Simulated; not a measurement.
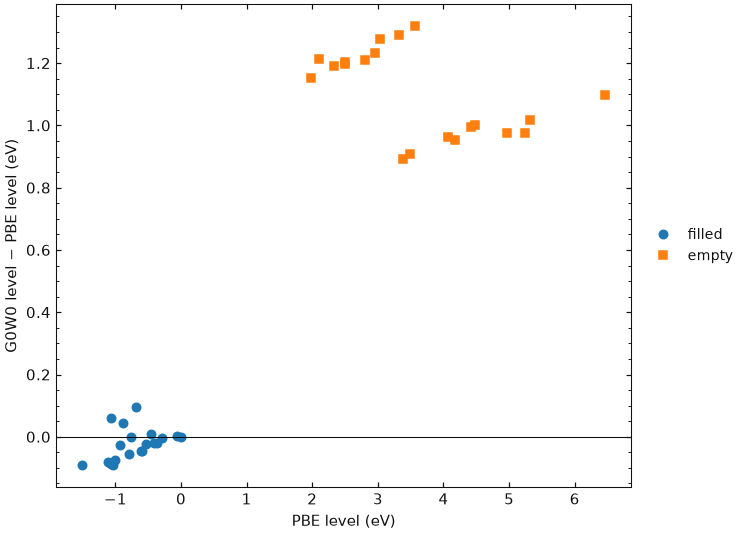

Change of each level from PBE to G0W0 against its PBE energy, both sets counted from their own valence top.

System: HgBr, space group I4/mmm (No. 139), 4 atoms in the primitive cell, relaxed with r2SCAN+rVV10; a = 4.606 Å, c = 11.261 Å (tetragonal axes). Starting point: PBE, built-in PAW set, no spin polarisation, no spin-orbit coupling, 4×4×4 k mesh, 420 eV cutoff, fixed occupations. Many-body step: G0W0 with empty bands 356, screening cutoff 120 eV and frequency treatment contour deformation.

### What does G0W0 do to the gap?

Over the k points that were corrected, the smallest gap goes from 1.98 eV in PBE (N to (0.25, 0.25, −0.25)) to 3.14 eV in G0W0 (N to (0.25, 0.25, −0.25)), a change of +1.16 eV (+58 %).

### What are the quasiparticle weights at the band edges?

The quasiparticle weight (renormalisation factor) lies between 0.74 and 0.81 for the top filled and first empty levels.

### Is the correction a rigid shift of the empty levels?

Counted from the valence top, the lowest empty level moves by +1.23 eV at N, +1.21 eV at P and +1.16 eV at (0.25, 0.25, −0.25); over the 10 points that were corrected the shifts run from +0.89 to +1.29 eV: a spread of 0.40 eV on a mean of 1.19 eV, so one scissor shift describes this level only roughly. The top filled level also moves against the valence top, by +0.09 eV at Z.

```csv
k point,PBE direct gap (eV),G0W0 direct gap (eV)
N,2.96,4.19
P,2.97,4.14
"(0.25, 0.25, −0.25)",3.05,4.15
```

The k mesh is coarse (spacing up to 0.48 Å⁻¹), so the values aren't converged. The filled d shell of Hg makes such GW gaps lie low. Spin-orbit coupling is left out, which matters for Hg and Br. Bands, cutoffs and mesh are finite, so these values aren't at the basis limit.

The run behind this (4 atoms in its input) took 12 min of wall time on 2 threads of Arm Neoverse N1. Command: `dft run input.yaml --threads 2 --pin off --max-ram 2211MiB --backend cpu --events-out ev --progress --plain --runs-dir out`. The host was shared with other jobs. The program was a development build.
